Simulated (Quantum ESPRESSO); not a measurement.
## Relaxation of cell and atoms of Fe (part 2 of 3)

The same run, continued: Fe (P6₃/mmc, 2 atoms in the cell); Kohn-Sham DFT of a periodic cell, PBEsol, PseudoDojo 0.4.1 SR PBEsol standard, spin-polarised (Quantum ESPRESSO 7.5); cutoff 1224.51 eV, 12×12×7 k-mesh, fermi-dirac of 0.05 eV, collinear spins. The structure derives from a Materials Project entry.

Geometry of the input (Å; fractional positions):
```
2.4342  0.0000  0.0000
-1.2171  2.1080  0.0000
0.0000  0.0000  3.8419
Fe 0.6667  0.3333  0.7500
Fe 0.3333  0.6667  0.2500
```

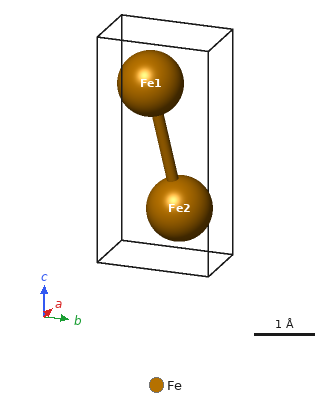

Figure 1. The input geometry (ball-and-stick view of the cell of the calculation, seen at an oblique angle; atoms are numbered from 1 in the order of the input).

## Log, continued
```
     total energy              =    -500.86730802 Ry
     estimated scf accuracy    <       0.00003619 Ry

     total magnetization       =    -0.07 Bohr mag/cell
     absolute magnetization    =     0.07 Bohr mag/cell

     iteration # 22     ecut=    90.00 Ry     beta= 0.30
     Davidson diagonalization with overlap
     ethr =  1.13E-07,  avg # of iterations =  1.1

     total energy              =    -500.86732480 Ry
     estimated scf accuracy    <       0.00000725 Ry

     total magnetization       =    -0.03 Bohr mag/cell
     absolute magnetization    =     0.04 Bohr mag/cell

     iteration # 23     ecut=    90.00 Ry     beta= 0.30
     Davidson diagonalization with overlap
     ethr =  2.26E-08,  avg # of iterations =  2.0

     total energy              =    -500.86734401 Ry
     estimated scf accuracy    <       0.00000006 Ry

     total magnetization       =    -0.00 Bohr mag/cell
     absolute magnetization    =     0.00 Bohr mag/cell

     iteration # 24     ecut=    90.00 Ry     beta= 0.30
     Davidson diagonalization with overlap
     ethr =  1.88E-10,  avg # of iterations =  2.2

     total energy              =    -500.86734410 Ry
     estimated scf accuracy    <       0.00000002 Ry

     total magnetization       =     0.00 Bohr mag/cell
     absolute magnetization    =     0.00 Bohr mag/cell

     iteration # 25     ecut=    90.00 Ry     beta= 0.30
     Davidson diagonalization with overlap
     ethr =  5.47E-11,  avg # of iterations =  2.0

     total energy              =    -500.86734422 Ry
     estimated scf accuracy    <       0.00000001 Ry

     total magnetization       =    -0.00 Bohr mag/cell
     absolute magnetization    =     0.00 Bohr mag/cell

     iteration # 26     ecut=    90.00 Ry     beta= 0.30
     Davidson diagonalization with overlap
     ethr =  4.16E-11,  avg # of iterations =  1.6

     total energy              =    -500.86734424 Ry
     estimated scf accuracy    <          6.0E-10 Ry

     total magnetization       =    -0.00 Bohr mag/cell
     absolute magnetization    =     0.00 Bohr mag/cell

     iteration # 27     ecut=    90.00 Ry     beta= 0.30
     Davidson diagonalization with overlap
     ethr =  1.88E-12,  avg # of iterations =  2.0

     Magnetic moment per site  (integrated on atomic sphere of radius R)
     atom   1 (R=0.232)  charge= 14.3739  magn= -0.0001
     atom   2 (R=0.232)  charge= 14.3739  magn= -0.0001

     End of self-consistent calculation

     Number of k-points >= 100: set verbosity='high' to print the bands.

     the Fermi energy is    21.8489 ev

!    total energy              =    -500.86734424 Ry
     estimated scf accuracy    <          2.2E-10 Ry
     smearing contrib. (-TS)   =      -0.00143245 Ry
     internal energy E=F+TS    =    -500.86591179 Ry

     The total energy is F=E-TS. E is the sum of the following terms:
     one-electron contribution =    -177.85525949 Ry
     hartree contribution      =     112.25988870 Ry
     xc contribution           =     -70.37405299 Ry
     ewald contribution        =    -364.89648802 Ry

     total magnetization       =    -0.00 Bohr mag/cell
     absolute magnetization    =     0.00 Bohr mag/cell

     convergence has been achieved in  27 iterations

     Forces acting on atoms (cartesian axes, Ry/au):

     atom    1 type  1   force =    -0.00000000    0.00000000    0.00000000
     atom    2 type  1   force =     0.00000000   -0.00000000    0.00000000

     Total force =     0.000000     Total SCF correction =     0.000000

     Computing stress (Cartesian axis) and pressure

          total   stress  (Ry/bohr**3)                   (kbar)     P=      -20.67
  -0.00017580  -0.00000000   0.00000000          -25.86       -0.00        0.00
  -0.00000000  -0.00017580   0.00000000           -0.00      -25.86        0.00
   0.00000000  -0.00000000  -0.00006994            0.00       -0.00      -10.29

     BFGS Geometry Optimization
     Energy error            =      2.2E-04 Ry
     Gradient error          =      1.4E-24 Ry/Bohr
     Cell gradient error     =      2.6E+01 kbar

     number of scf cycles    =   1
     number of bfgs steps    =   0

     enthalpy           new  =    -500.8673442393 Ry

     new trust radius        =       0.0101384045 bohr
     new conv_thr            =       0.0000000004 Ry

     new unit-cell volume =    131.64025 a.u.^3 (    19.50707 Ang^3 )
     density =      9.50761 g/cm^3

CELL_PARAMETERS (alat=  8.00000000)
   0.572459370  -0.000000000  -0.000000000
  -0.286229685   0.495764357  -0.000000000
   0.000000000   0.000000000   0.905938586

ATOMIC_POSITIONS (crystal)
Fe               0.6666666667        0.3333333333        0.7500000000
Fe               0.3333333333        0.6666666667        0.2500000000

     NEW-OLD atomic charge density approx. for the potential
     New effective cutoffs (rho, wfc):  362.15   90.79
     Generating pointlists ...

     Self-consistent Calculation

     iteration #  1     ecut=    90.00 Ry     beta= 0.30
     Davidson diagonalization with overlap
     ethr =  1.00E-06,  avg # of iterations =  3.8

     Threshold (ethr) on eigenvalues was too large:
     Diagonalizing with lowered threshold

     Davidson diagonalization with overlap
     ethr =  2.68E-08,  avg # of iterations =  2.0

     total energy              =    -500.86739392 Ry
     estimated scf accuracy    <       0.00000956 Ry

     total magnetization       =    -0.00 Bohr mag/cell
     absolute magnetization    =     0.00 Bohr mag/cell

     iteration #  2     ecut=    90.00 Ry     beta= 0.30
     Davidson diagonalization with overlap
     ethr =  2.99E-08,  avg # of iterations =  1.2

     total energy              =    -500.86739508 Ry
     estimated scf accuracy    <       0.00000056 Ry

     total magnetization       =    -0.00 Bohr mag/cell
     absolute magnetization    =     0.00 Bohr mag/cell

     iteration #  3     ecut=    90.00 Ry     beta= 0.30
     Davidson diagonalization with overlap
     ethr =  1.76E-09,  avg # of iterations =  1.1

     total energy              =    -500.86739499 Ry
     estimated scf accuracy    <       0.00000021 Ry

     total magnetization       =    -0.00 Bohr mag/cell
     absolute magnetization    =     0.00 Bohr mag/cell

     iteration #  4     ecut=    90.00 Ry     beta= 0.30
     Davidson diagonalization with overlap
     ethr =  6.56E-10,  avg # of iterations =  2.0

     total energy              =    -500.86739501 Ry
     estimated scf accuracy    <          4.1E-09 Ry

     total magnetization       =    -0.00 Bohr mag/cell
     absolute magnetization    =     0.00 Bohr mag/cell

     iteration #  5     ecut=    90.00 Ry     beta= 0.30
     Davidson diagonalization with overlap
     ethr =  1.29E-11,  avg # of iterations =  2.0

     Magnetic moment per site  (integrated on atomic sphere of radius R)
     atom   1 (R=0.232)  charge= 14.3889  magn= -0.0000
     atom   2 (R=0.232)  charge= 14.3889  magn= -0.0000

     End of self-consistent calculation

     Number of k-points >= 100: set verbosity='high' to print the bands.

     the Fermi energy is    22.1273 ev

!    total energy              =    -500.86739501 Ry
     estimated scf accuracy    <          3.8E-10 Ry
     smearing contrib. (-TS)   =      -0.00141022 Ry
     internal energy E=F+TS    =    -500.86598479 Ry

     The total energy is F=E-TS. E is the sum of the following terms:
     one-electron contribution =    -175.84809164 Ry
     hartree contribution      =     111.57001028 Ry
     xc contribution           =     -70.39594347 Ry
     ewald contribution        =    -366.19195996 Ry

     total magnetization       =    -0.00 Bohr mag/cell
     absolute magnetization    =     0.00 Bohr mag/cell

     convergence has been achieved in   5 iterations

     Forces acting on atoms (cartesian axes, Ry/au):

     atom    1 type  1   force =    -0.00000000    0.00000000    0.00000000
     atom    2 type  1   force =    -0.00000000   -0.00000000    0.00000000

     Total force =     0.000000     Total SCF correction =     0.000000

     Computing stress (Cartesian axis) and pressure

          total   stress  (Ry/bohr**3)                   (kbar)     P=       13.75
   0.00008407   0.00000000   0.00000000           12.37        0.00        0.00
   0.00000000   0.00008407   0.00000000            0.00       12.37        0.00
   0.00000000   0.00000000   0.00011228            0.00        0.00       16.52

     Energy error            =      5.1E-05 Ry
     Gradient error          =      1.9E-24 Ry/Bohr
     Cell gradient error     =      1.7E+01 kbar

     number of scf cycles    =   2
     number of bfgs steps    =   1

     enthalpy           old  =    -500.8673442393 Ry
     enthalpy           new  =    -500.8673950064 Ry

     CASE: enthalpy          _new < enthalpy          _old

     new trust radius        =       0.0039673407 bohr
     new conv_thr            =            4.0E-12 Ry

     new unit-cell volume =    132.18273 a.u.^3 (    19.58746 Ang^3 )
     density =      9.46859 g/cm^3

CELL_PARAMETERS (alat=  8.00000000)
   0.573142449  -0.000000000   0.000000000
  -0.286571225   0.496355921  -0.000000000
   0.000000000   0.000000000   0.907504882

ATOMIC_POSITIONS (crystal)
Fe               0.6666666667        0.3333333333        0.7500000000
Fe               0.3333333333        0.6666666667        0.2500000000

     NEW-OLD atomic charge density approx. for the potential
     New effective cutoffs (rho, wfc):  361.29   90.57
     Generating pointlists ...

     Self-consistent Calculation

     iteration #  1     ecut=    90.00 Ry     beta= 0.30
     Davidson diagonalization with overlap
     ethr =  1.00E-06,  avg # of iterations =  3.0

     Threshold (ethr) on eigenvalues was too large:
     Diagonalizing with lowered threshold

     Davidson diagonalization with overlap
     ethr =  3.35E-09,  avg # of iterations =  2.9

     total energy              =    -500.86742067 Ry
     estimated scf accuracy    <       0.00000127 Ry

     total magnetization       =    -0.00 Bohr mag/cell
     absolute magnetization    =     0.00 Bohr mag/cell

     iteration #  2     ecut=    90.00 Ry     beta= 0.30
     Davidson diagonalization with overlap
     ethr =  3.96E-09,  avg # of iterations =  1.3

     total energy              =    -500.86742084 Ry
     estimated scf accuracy    <       0.00000006 Ry

     total magnetization       =    -0.00 Bohr mag/cell
     absolute magnetization    =     0.00 Bohr mag/cell

     iteration #  3     ecut=    90.00 Ry     beta= 0.30
     Davidson diagonalization with overlap
     ethr =  1.84E-10,  avg # of iterations =  1.2

     total energy              =    -500.86742083 Ry
     estimated scf accuracy    <       0.00000002 Ry

     total magnetization       =    -0.00 Bohr mag/cell
     absolute magnetization    =     0.00 Bohr mag/cell

     iteration #  4     ecut=    90.00 Ry     beta= 0.30
     Davidson diagonalization with overlap
     ethr =  7.38E-11,  avg # of iterations =  2.0

     total energy              =    -500.86742083 Ry
     estimated scf accuracy    <          6.4E-10 Ry

     total magnetization       =    -0.00 Bohr mag/cell
     absolute magnetization    =     0.00 Bohr mag/cell

     iteration #  5     ecut=    90.00 Ry     beta= 0.30
     Davidson diagonalization with overlap
     ethr =  2.00E-12,  avg # of iterations =  2.0

     total energy              =    -500.86742083 Ry
     estimated scf accuracy    <          3.6E-11 Ry

     total magnetization       =    -0.00 Bohr mag/cell
     absolute magnetization    =     0.00 Bohr mag/cell

     iteration #  6     ecut=    90.00 Ry     beta= 0.30
     Davidson diagonalization with overlap
     ethr =  1.12E-13,  avg # of iterations =  1.0

     total energy              =    -500.86742083 Ry
     estimated scf accuracy    <          9.0E-12 Ry

     total magnetization       =    -0.00 Bohr mag/cell
     absolute magnetization    =     0.00 Bohr mag/cell

     iteration #  7     ecut=    90.00 Ry     beta= 0.30
     Davidson diagonalization with overlap
     ethr =  1.00E-13,  avg # of iterations =  1.0

     Magnetic moment per site  (integrated on atomic sphere of radius R)
     atom   1 (R=0.232)  charge= 14.3828  magn= -0.0000
     atom   2 (R=0.232)  charge= 14.3828  magn= -0.0000

     End of self-consistent calculation

     Number of k-points >= 100: set verbosity='high' to print the bands.

     the Fermi energy is    22.0189 ev

!    total energy              =    -500.86742083 Ry
     estimated scf accuracy    <          1.3E-12 Ry
     smearing contrib. (-TS)   =      -0.00141819 Ry
     internal energy E=F+TS    =    -500.86600264 Ry

     The total energy is F=E-TS. E is the sum of the following terms:
     one-electron contribution =    -176.62062583 Ry
     hartree contribution      =     111.83392294 Ry
     xc contribution           =     -70.38727816 Ry
     ewald contribution        =    -365.69202158 Ry

     total magnetization       =    -0.00 Bohr mag/cell
     absolute magnetization    =     0.00 Bohr mag/cell

     convergence has been achieved in   7 iterations

     Forces acting on atoms (cartesian axes, Ry/au):

     atom    1 type  1   force =     0.00000000    0.00000000   -0.00000000
     atom    2 type  1   force =    -0.00000000   -0.00000000    0.00000000

     Total force =     0.000000     Total SCF correction =     0.000000

     Computing stress (Cartesian axis) and pressure

          total   stress  (Ry/bohr**3)                   (kbar)     P=       -0.06
  -0.00000242  -0.00000000  -0.00000000           -0.36       -0.00       -0.00
  -0.00000000  -0.00000242  -0.00000000           -0.00       -0.36       -0.00
   0.00000000   0.00000000   0.00000372            0.00        0.00        0.55

     Energy error            =      2.6E-05 Ry
     Gradient error          =      9.6E-25 Ry/Bohr
     Cell gradient error     =      5.5E-01 kbar

     number of scf cycles    =   3
     number of bfgs steps    =   2

     enthalpy           old  =    -500.8673950064 Ry
     enthalpy           new  =    -500.8674208335 Ry

     CASE: enthalpy          _new < enthalpy          _old

     new trust radius        =       0.0002420079 bohr
     new conv_thr            =            4.0E-12 Ry

     new unit-cell volume =    132.18015 a.u.^3 (    19.58708 Ang^3 )
     density =      9.46877 g/cm^3

CELL_PARAMETERS (alat=  8.00000000)
   0.573106707  -0.000000000   0.000000000
  -0.286553354   0.496324968   0.000000000
   0.000000000   0.000000000   0.907600395

ATOMIC_POSITIONS (crystal)
Fe               0.6666666667        0.3333333333        0.7500000000
Fe               0.3333333333        0.6666666667        0.2500000000

     NEW-OLD atomic charge density approx. for the potential
     New effective cutoffs (rho, wfc):  361.34   90.58
     Generating pointlists ...

     Self-consistent Calculation

     iteration #  1     ecut=    90.00 Ry     beta= 0.30
     Davidson diagonalization with overlap
     ethr =  1.00E-06,  avg # of iterations =  1.0

     Threshold (ethr) on eigenvalues was too large:
     Diagonalizing with lowered threshold

     Davidson diagonalization with overlap
     ethr =  1.39E-11,  avg # of iterations =  4.0

     total energy              =    -500.86742088 Ry
     estimated scf accuracy    <          2.7E-09 Ry

     total magnetization       =    -0.00 Bohr mag/cell
     absolute magnetization    =     0.00 Bohr mag/cell

     iteration #  2     ecut=    90.00 Ry     beta= 0.30
     Davidson diagonalization with overlap
     ethr =  8.47E-12,  avg # of iterations =  1.0

     total energy              =    -500.86742088 Ry
     estimated scf accuracy    <          1.1E-09 Ry

     total magnetization       =    -0.00 Bohr mag/cell
     absolute magnetization    =     0.00 Bohr mag/cell

     iteration #  3     ecut=    90.00 Ry     beta= 0.30
     Davidson diagonalization with overlap
     ethr =  3.35E-12,  avg # of iterations =  1.0

     total energy              =    -500.86742088 Ry
     estimated scf accuracy    <          3.7E-11 Ry

     total magnetization       =    -0.00 Bohr mag/cell
     absolute magnetization    =     0.00 Bohr mag/cell

     iteration #  4     ecut=    90.00 Ry     beta= 0.30
     Davidson diagonalization with overlap
     ethr =  1.15E-13,  avg # of iterations =  1.2

     Magnetic moment per site  (integrated on atomic sphere of radius R)
     atom   1 (R=0.232)  charge= 14.3828  magn= -0.0000
     atom   2 (R=0.232)  charge= 14.3828  magn= -0.0000

     End of self-consistent calculation

     Number of k-points >= 100: set verbosity='high' to print the bands.

     the Fermi energy is    22.0195 ev

!    total energy              =    -500.86742088 Ry
     estimated scf accuracy    <          2.6E-12 Ry
     smearing contrib. (-TS)   =      -0.00141805 Ry
     internal energy E=F+TS    =    -500.86600283 Ry

     The total energy is F=E-TS. E is the sum of the following terms:
     one-electron contribution =    -176.61596493 Ry
     hartree contribution      =     111.83219798 Ry
     xc contribution           =     -70.38731081 Ry
     ewald contribution        =    -365.69492507 Ry

     total magnetization       =    -0.00 Bohr mag/cell
     absolute magnetization    =     0.00 Bohr mag/cell

     convergence has been achieved in   4 iterations

     Forces acting on atoms (cartesian axes, Ry/au):

     atom    1 type  1   force =     0.00000000    0.00000000    0.00000000
     atom    2 type  1   force =     0.00000000    0.00000000    0.00000000

     Total force =     0.000000     Total SCF correction =     0.000000

     Computing stress (Cartesian axis) and pressure

          total   stress  (Ry/bohr**3)                   (kbar)     P=       -0.01
  -0.00000018  -0.00000000  -0.00000000           -0.03       -0.00       -0.00
  -0.00000000  -0.00000018  -0.00000000           -0.00       -0.03       -0.00
  -0.00000000  -0.00000000   0.00000022           -0.00       -0.00        0.03

     Energy error            =      5.0E-08 Ry
     Gradient error          =      0.0E+00 Ry/Bohr
     Cell gradient error     =      3.2E-02 kbar

     bfgs converged in   4 scf cycles and   3 bfgs steps
     (criteria: energy <  1.0E-05 Ry, force <  4.0E-04 Ry/Bohr, cell <  3.0E-01 kbar)

     End of BFGS Geometry Optimization

     Final enthalpy           =    -500.8674208830 Ry

     File ./tmp/pwscf.bfgs deleted, as requested
Begin final coordinates
     new unit-cell volume =    132.18015 a.u.^3 (    19.58708 Ang^3 )
     density =      9.46877 g/cm^3

CELL_PARAMETERS (alat=  8.00000000)
   0.573106707  -0.000000000   0.000000000
  -0.286553354   0.496324968   0.000000000
   0.000000000   0.000000000   0.907600395

ATOMIC_POSITIONS (crystal)
Fe               0.6666666667        0.3333333333        0.7500000000
Fe               0.3333333333        0.6666666667        0.2500000000
End final coordinates
```

The PBEsol cell relaxation behind this (2 atoms in its input) took 8.5 min on one thread of Arm Neoverse V2. Command: `OMP_NUM_THREADS=1 pw.x -in pw.in > pw.out`. The host was shared, so the time is rough.
